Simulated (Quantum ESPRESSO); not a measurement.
# Run report: CaNi2, band-structure run (part 3 of 3)

The same run, continued: CaNi2 (6 atoms in the cell); Kohn-Sham DFT of a periodic cell, PBE, SG15 PBE 1.2, spin-polarised (Quantum ESPRESSO 7.5); cutoff 952.4 eV, 7×7×7 k-mesh, fermi-dirac of 0.05 eV, collinear spins. The structure derives from a Materials Project entry.

Geometry of the input (Å; fractional positions):
```
0.0000  3.5627  3.5627
3.5627  0.0000  3.5627
3.5627  3.5627  0.0000
Ni 0.1250  0.1250  0.6250
Ni 0.1250  0.6250  0.1250
Ni 0.6250  0.1250  0.1250
Ni 0.1250  0.1250  0.1250
Ca 0.7500  0.7500  0.7500
Ca 0.5000  0.5000  0.5000
```

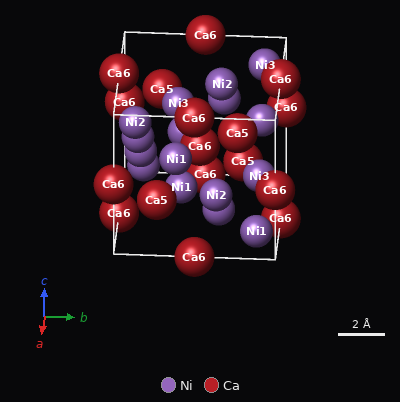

Fig. 1: The input geometry (spheres-only view of the cell 4 times as large as that of the calculation, set on its symmetry axes, seen at an oblique angle; atoms are numbered from 1 in the order of the input).

## The program's output, continued
```
   -88.2839 -88.2664 -88.2657 -88.2657 -48.8464 -48.7296 -48.7259 -48.7259
   -48.6117 -48.6117 -48.5941 -48.5915 -48.5915 -48.5602 -48.5602 -48.5578
   -25.7683 -25.6099  -6.9980  -6.9980  -6.9910  -6.6487  -6.6371  -6.6371
     7.8350  11.1740  11.4872  11.5049  11.5049  12.2412  12.3255  12.3255
    12.3646  12.3646  13.5719  13.6530  13.6530  13.6799  13.6799  13.8015
    13.8230  13.8230  14.2869  14.2869  14.5516  14.6714  15.3020  15.3405
    15.3405  15.5679  15.5679  17.2582  17.2582  17.8661  20.6088  20.6088
    21.9095  22.3284  22.3284  22.4210  22.6190  22.6190  23.0188

          k = 0.2020 0.2020-0.2020 (  6039 PWs)   bands (ev):

   -88.2821 -88.2682 -88.2657 -88.2657 -48.8336 -48.7370 -48.7234 -48.7234
   -48.6087 -48.6087 -48.5997 -48.5911 -48.5911 -48.5661 -48.5661 -48.5578
   -25.7518 -25.6264  -7.0168  -7.0168  -7.0007  -6.6485  -6.6178  -6.6178
     8.4072  11.1724  11.5973  11.5973  11.6145  12.0360  12.3907  12.3907
    12.5172  12.5172  13.1692  13.3345  13.3345  13.3571  13.4093  13.4093
    13.7877  13.8013  13.8013  13.9958  13.9958  14.6714  15.4182  15.8521
    15.8521  16.0031  16.0031  17.2046  17.2046  18.3370  20.4035  20.4035
    20.8982  21.7438  21.7438  22.7140  22.7140  23.0170  24.0205

          k = 0.3030 0.3030-0.3030 (  6044 PWs)   bands (ev):

   -88.2802 -88.2701 -88.2657 -88.2657 -48.8209 -48.7453 -48.7214 -48.7214
   -48.6056 -48.6056 -48.6043 -48.5902 -48.5902 -48.5720 -48.5720 -48.5578
   -25.7346 -25.6436  -7.0306  -7.0306  -7.0130  -6.6433  -6.6036  -6.6036
     9.1576  10.7491  11.6865  11.6865  11.7607  11.9225  12.5169  12.5169
    12.7351  12.7351  12.7411  12.7626  12.9516  12.9516  13.1393  13.1393
    13.7682  13.7682  13.7767  13.9291  13.9291  14.6713  15.6777  16.1820
    16.1820  16.3081  16.3081  17.1591  17.1591  18.0191  20.1759  20.1759
    20.6972  21.2011  21.2011  23.0932  23.0932  24.1184  24.6021

          k = 0.2020-0.0000 0.0000 (  6050 PWs)   bands (ev):

   -88.2837 -88.2666 -88.2657 -88.2657 -48.8446 -48.7319 -48.7248 -48.7248
   -48.6125 -48.6101 -48.5939 -48.5920 -48.5920 -48.5605 -48.5595 -48.5595
   -25.7661 -25.6121  -7.0095  -7.0095  -6.9718  -6.6682  -6.6261  -6.6261
     7.9022  11.2069  11.3939  11.5624  11.5624  12.2370  12.3213  12.3644
    12.3693  12.3693  13.4926  13.6641  13.6740  13.6740  13.6821  13.7166
    13.7166  13.8373  14.3287  14.3287  14.3428  14.5807  14.9884  15.4712
    15.5705  15.5705  15.6380  17.2977  17.2977  17.9598  20.4300  20.6752
    22.0233  22.0233  22.4571  22.4571  22.5670  22.5723  22.9195

          k = 0.3030 0.1010-0.1010 (  6036 PWs)   bands (ev):

   -88.2822 -88.2681 -88.2657 -88.2657 -48.8339 -48.7390 -48.7225 -48.7224
   -48.6111 -48.6066 -48.5986 -48.5922 -48.5912 -48.5660 -48.5633 -48.5598
   -25.7526 -25.6257  -7.0333  -7.0291  -6.9601  -6.6843  -6.6064  -6.6048
     8.3497  11.2695  11.3779  11.6756  11.6865  12.1230  12.3547  12.3996
    12.4749  12.5201  13.1991  13.3258  13.4010  13.4531  13.4706  13.6202
    13.7085  13.7130  13.8231  13.9726  14.2825  14.4288  14.8124  15.5880
    15.8613  16.1186  16.2561  17.2910  17.3021  18.4297  20.1218  20.5479
    21.0691  21.4150  21.7703  22.4092  22.8314  23.0070  23.9043

          k = 0.4041 0.2020-0.2020 (  6051 PWs)   bands (ev):

   -88.2801 -88.2702 -88.2657 -88.2657 -48.8198 -48.7487 -48.7203 -48.7199
   -48.6083 -48.6038 -48.6038 -48.5910 -48.5893 -48.5722 -48.5701 -48.5598
   -25.7339 -25.6443  -7.0604  -7.0418  -6.9578  -6.6890  -6.5932  -6.5826
     9.0598  10.9771  11.5482  11.7796  11.8779  11.9108  12.4266  12.4794
    12.6031  12.7716  12.7927  12.8594  12.9730  13.0024  13.1967  13.3121
    13.6992  13.7156  13.7770  13.9022  13.9960  14.4727  14.9010  15.8915
    16.0592  16.6141  16.8874  17.2407  17.2784  18.3034  19.8622  20.1070
    20.8711  21.0250  21.0946  22.8345  23.3024  23.3497  24.9174

          k =-0.2020-0.4041 0.4041 (  6045 PWs)   bands (ev):

   -88.2793 -88.2710 -88.2657 -88.2657 -48.8144 -48.7525 -48.7202 -48.7187
   -48.6062 -48.6051 -48.6048 -48.5893 -48.5877 -48.5752 -48.5729 -48.5598
   -25.7263 -25.6518  -7.0724  -7.0396  -6.9615  -6.6858  -6.5947  -6.5728
     9.4453  10.6902  11.6463  11.7663  11.7758  12.0177  12.4345  12.5774
    12.5944  12.6721  12.6747  12.7876  12.9352  13.0126  13.0907  13.1396
    13.6993  13.7231  13.7433  13.8822  13.9342  14.4844  14.9062  16.0657
    16.1763  16.7316  17.1491  17.2038  17.2086  18.1455  19.6073  20.0529
    20.8123  20.9017  21.0924  23.1401  23.3689  23.9722  24.6366

          k =-0.1010-0.3030 0.3030 (  6033 PWs)   bands (ev):

   -88.2809 -88.2695 -88.2657 -88.2657 -48.8246 -48.7447 -48.7222 -48.7199
   -48.6082 -48.6058 -48.6029 -48.5902 -48.5898 -48.5715 -48.5671 -48.5597
   -25.7403 -25.6378  -7.0600  -7.0239  -6.9675  -6.6786  -6.6101  -6.5827
     8.8072  11.1608  11.5198  11.6401  11.8214  11.9518  12.4024  12.4457
    12.5884  12.6858  12.8668  12.9390  13.0807  13.1957  13.3203  13.4323
    13.7259  13.7462  13.7678  13.9601  14.0270  14.4782  14.7503  15.8868
    16.1155  16.4239  16.7383  17.2057  17.2529  18.4406  19.7670  20.5296
    20.8291  21.1568  21.2665  22.4732  22.9387  23.7847  23.9668

          k =-0.0000-0.2020 0.2020 (  6043 PWs)   bands (ev):

   -88.2828 -88.2675 -88.2657 -88.2657 -48.8385 -48.7349 -48.7247 -48.7230
   -48.6110 -48.6089 -48.5975 -48.5919 -48.5908 -48.5648 -48.5614 -48.5592
   -25.7584 -25.6198  -7.0295  -7.0050  -6.9786  -6.6641  -6.6294  -6.6087
     8.1617  11.2584  11.4483  11.5309  11.6467  12.1417  12.3487  12.3630
    12.4297  12.4800  13.3067  13.4256  13.5553  13.5641  13.5849  13.6029
    13.7656  13.7708  13.8195  14.2472  14.4330  14.4949  14.6543  15.5767
    15.7043  15.9564  16.1720  17.2240  17.2835  18.2945  20.2713  20.6356
    21.4246  21.4488  22.1925  22.3477  22.4944  23.3208  23.4053

          k = 0.4041-0.0000 0.0000 (  6070 PWs)   bands (ev):

   -88.2811 -88.2693 -88.2657 -88.2657 -48.8256 -48.7468 -48.7198 -48.7198
   -48.6114 -48.6024 -48.5994 -48.5932 -48.5932 -48.5682 -48.5634 -48.5634
   -25.7422 -25.6359  -7.0500  -7.0500  -6.9261  -6.7237  -6.5862  -6.5862
     8.6524  11.1395  11.4780  11.8250  11.8250  12.1560  12.3376  12.5340
    12.5369  12.5369  12.9713  13.1420  13.3400  13.3400  13.3913  13.5149
    13.5631  13.5631  13.8238  13.9875  13.9875  14.0810  14.8410  15.7844
    15.9587  15.9587  16.5653  17.4509  17.4509  18.7592  19.7129  20.4881
    20.8445  20.8445  21.3026  22.3926  23.2382  23.2382  24.6877

          k = 0.5051 0.1010-0.1010 (  6033 PWs)   bands (ev):

   -88.2791 -88.2712 -88.2657 -88.2657 -48.8117 -48.7582 -48.7177 -48.7172
   -48.6098 -48.6037 -48.5993 -48.5920 -48.5917 -48.5740 -48.5675 -48.5641
   -25.7244 -25.6538  -7.0738  -7.0634  -6.9016  -6.7496  -6.5727  -6.5662
     9.2410  10.9376  11.6261  11.9867  11.9955  12.0833  12.3354  12.5332
    12.5358  12.7423  12.7969  12.8761  12.9022  12.9902  13.2005  13.2652
    13.5085  13.5374  13.7872  13.8728  13.9097  14.1112  14.7342  15.5516
    16.0650  16.6138  17.0871  17.4931  17.5941  18.9531  19.3044  20.1770
    20.4277  20.5091  21.0550  22.3117  23.5787  23.9083  25.5549

          k =-0.1010-0.5051 0.5051 (  6039 PWs)   bands (ev):

   -88.2776 -88.2727 -88.2657 -88.2657 -48.8018 -48.7664 -48.7176 -48.7157
   -48.6085 -48.6057 -48.6017 -48.5880 -48.5868 -48.5760 -48.5751 -48.5638
   -25.7109 -25.6672  -7.0942  -7.0607  -6.8963  -6.7518  -6.5745  -6.5521
     9.7980  10.6819  11.6206  11.8783  12.0201  12.1301  12.3106  12.4183
    12.5326  12.5817  12.6974  12.7704  12.9270  12.9810  13.1749  13.2691
    13.5038  13.5391  13.7139  13.7155  13.9171  14.1578  14.5287  15.7230
    16.0724  17.1351  17.3184  17.3721  18.0412  18.4126  19.3878  19.4909
    20.3426  20.4922  21.4612  22.5331  23.6410  24.1822  24.7994

          k = 0.0000-0.4041 0.4041 (  6021 PWs)   bands (ev):

   -88.2788 -88.2715 -88.2657 -88.2657 -48.8104 -48.7579 -48.7196 -48.7165
   -48.6069 -48.6056 -48.6050 -48.5884 -48.5842 -48.5790 -48.5708 -48.5627
   -25.7221 -25.6560  -7.0913  -7.0438  -6.9241  -6.7218  -6.5905  -6.5562
     9.4295  11.0384  11.4358  11.8168  11.8924  11.9926  12.4266  12.4799
    12.5052  12.6468  12.7605  12.7661  12.8067  13.1802  13.2212  13.4484
    13.5966  13.6044  13.7071  13.7245  13.9942  14.2416  14.4077  15.9977
    16.0337  16.9459  17.2697  17.2886  17.6061  18.8646  18.8897  20.2223
    20.4067  20.5654  21.4432  22.5011  23.6080  24.1428  24.3362

          k = 0.6061-0.0000 0.0000 (  6038 PWs)   bands (ev):

   -88.2773 -88.2731 -88.2657 -88.2657 -48.7988 -48.7704 -48.7155 -48.7155
   -48.6091 -48.6050 -48.5945 -48.5945 -48.5914 -48.5792 -48.5665 -48.5665
   -25.7080 -25.6701  -7.0786  -7.0786  -6.8635  -6.7935  -6.5581  -6.5581
     9.6767  10.6109  11.9017  12.1471  12.1988  12.1988  12.2683  12.3957
    12.6811  12.6811  12.7115  12.7839  12.8443  13.0046  13.0046  13.0777
    13.2980  13.2980  13.8331  13.8331  13.8381  13.9184  15.0394  15.4858
    16.1207  16.1207  17.6270  17.7016  17.7016  18.7210  19.6262  20.0734
    20.0734  20.1833  21.0115  21.6753  24.6789  24.6789  26.0664

          k =-0.0000-0.6061 0.6061 (  6042 PWs)   bands (ev):

   -88.2756 -88.2747 -88.2657 -88.2657 -48.7878 -48.7808 -48.7155 -48.7148
   -48.6081 -48.6069 -48.5974 -48.5921 -48.5858 -48.5822 -48.5694 -48.5663
   -25.6932 -25.6848  -7.0901  -7.0774  -6.8447  -6.8094  -6.5588  -6.5508
    10.1531  10.2965  11.9528  12.0153  12.1981  12.2699  12.3672  12.3712
    12.3949  12.5057  12.7434  12.7626  12.8240  12.9974  13.1621  13.1845
    13.2358  13.2497  13.7494  13.7653  13.8869  13.9585  14.8458  15.3650
    16.1197  16.6538  17.5584  17.8122  17.9444  18.5722  19.3263  19.9338
    20.0534  20.1286  21.4998  21.5239  24.8283  25.0223  25.2727

          k = 0.4041 0.2020 0.0000 (  6037 PWs)   bands (ev):

   -88.2805 -88.2699 -88.2657 -88.2657 -48.8216 -48.7488 -48.7206 -48.7188
   -48.6098 -48.6033 -48.6027 -48.5909 -48.5907 -48.5718 -48.5656 -48.5623
   -25.7369 -25.6412  -7.0661  -7.0418  -6.9347  -6.7120  -6.5939  -6.5754
     8.8704  11.1919  11.4376  11.7792  11.8708  12.0350  12.3691  12.4605
    12.5760  12.7028  12.8484  12.9342  13.0333  13.2445  13.3334  13.4575
    13.5948  13.6745  13.7852  13.9432  13.9951  14.3593  14.5903  15.4565
    16.3586  16.5409  16.7432  17.3534  17.3673  18.6904  19.6055  20.4509
    20.6341  20.9187  21.1708  22.4699  23.1164  23.4314  24.6155

          k =-0.2020-0.4041 0.6061 (  6024 PWs)   bands (ev):

   -88.2785 -88.2718 -88.2657 -88.2657 -48.8081 -48.7601 -48.7186 -48.7166
   -48.6077 -48.6065 -48.6020 -48.5900 -48.5855 -48.5773 -48.5716 -48.5631
   -25.7191 -25.6590  -7.0875  -7.0551  -6.9143  -6.7319  -6.5809  -6.5584
     9.5401  10.8540  11.5577  11.8705  11.9080  12.0503  12.3672  12.4625
    12.5426  12.6238  12.7325  12.8100  12.8671  13.0920  13.1179  13.3138
    13.5386  13.6636  13.6937  13.7732  13.9482  14.2657  14.5985  15.4166
    16.6414  16.8379  17.1892  17.3103  17.7275  18.5407  19.2221  19.9893
    20.4327  20.5096  21.3659  22.7753  23.4874  23.8598  24.6455

          k =-0.1010-0.5051 0.7071 (  6029 PWs)   bands (ev):

   -88.2771 -88.2733 -88.2657 -88.2657 -48.7974 -48.7712 -48.7161 -48.7155
   -48.6086 -48.6067 -48.5973 -48.5932 -48.5861 -48.5789 -48.5687 -48.5672
   -25.7061 -25.6720  -7.0866  -7.0770  -6.8644  -6.7858  -6.5616  -6.5549
     9.8093  10.6478  11.7578  11.9873  12.1588  12.1717  12.3074  12.3449
    12.5160  12.5578  12.7155  12.8108  12.8823  13.0559  13.1032  13.1644
    13.3212  13.5031  13.7128  13.7340  13.9261  14.0707  14.7700  15.0885
    16.5903  16.7169  17.4077  17.5324  17.9250  18.7722  19.2748  19.9085
    20.1018  20.1052  21.3790  22.1374  24.0630  24.4412  25.0450

          k =-0.0000-0.4041 0.6061 (  6028 PWs)   bands (ev):

   -88.2765 -88.2739 -88.2657 -88.2657 -48.7936 -48.7746 -48.7165 -48.7151
   -48.6084 -48.6073 -48.5991 -48.5913 -48.5822 -48.5793 -48.5730 -48.5666
   -25.7008 -25.6773  -7.0956  -7.0736  -6.8628  -6.7839  -6.5648  -6.5499
    10.0480  10.5556  11.6664  11.8715  12.1367  12.1658  12.3650  12.3711
    12.3992  12.4740  12.7103  12.8233  12.8564  13.0294  13.1706  13.2606
    13.4773  13.5230  13.5651  13.6610  13.9780  14.1124  14.5651  15.0962
    16.7048  17.1830  17.3255  17.3573  18.3513  18.3675  19.3279  19.6144
    20.0030  20.1324  21.7974  22.3380  23.9214  23.9910  24.7849

     the Fermi energy is    14.5456 ev

!    total energy              =   -1380.83024499 Ry
     estimated scf accuracy    <          1.0E-09 Ry
     smearing contrib. (-TS)   =      -0.00357221 Ry
     internal energy E=F+TS    =   -1380.82667279 Ry

     The total energy is F=E-TS. E is the sum of the following terms:
     one-electron contribution =    -817.04456889 Ry
     hartree contribution      =     445.77849398 Ry
     xc contribution           =    -141.69519504 Ry
     ewald contribution        =    -867.86540284 Ry

     total magnetization       =    -0.00 Bohr mag/cell
     absolute magnetization    =     0.00 Bohr mag/cell

     convergence has been achieved in  16 iterations

     Forces acting on atoms (cartesian axes, Ry/au):

     atom    1 type  1   force =    -0.00000000   -0.00000000    0.00000000
     atom    2 type  1   force =     0.00000000   -0.00000000    0.00000000
     atom    3 type  1   force =    -0.00000000    0.00000000   -0.00000000
     atom    4 type  1   force =    -0.00000000    0.00000000    0.00000000
     atom    5 type  2   force =    -0.00000000    0.00000000   -0.00000000
     atom    6 type  2   force =    -0.00000000   -0.00000000    0.00000000

     Total force =     0.000000     Total SCF correction =     0.000000

     Computing stress (Cartesian axis) and pressure

          total   stress  (Ry/bohr**3)                   (kbar)     P=       33.78
   0.00022963   0.00000000   0.00000000           33.78        0.00        0.00
   0.00000000   0.00022963   0.00000000            0.00       33.78        0.00
   0.00000000   0.00000000   0.00022963            0.00        0.00       33.78

=------------------------------------------------------------------------------=
   JOB DONE.
=------------------------------------------------------------------------------=
```

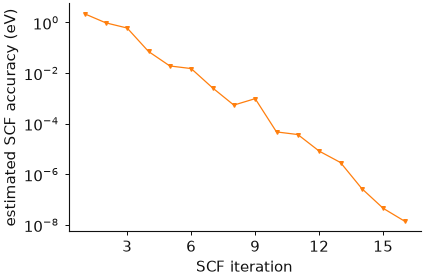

Fig. 2: Convergence of the self-consistent field: estimated SCF accuracy against the iteration. The field takes 16 iterations in all.

The PBE band structure behind this (6 atoms in its input) took 5.3 min of wall time on 2 MPI ranks of AMD EPYC 9R45 (Zen 5). The host was shared with other jobs, which can slow a run.
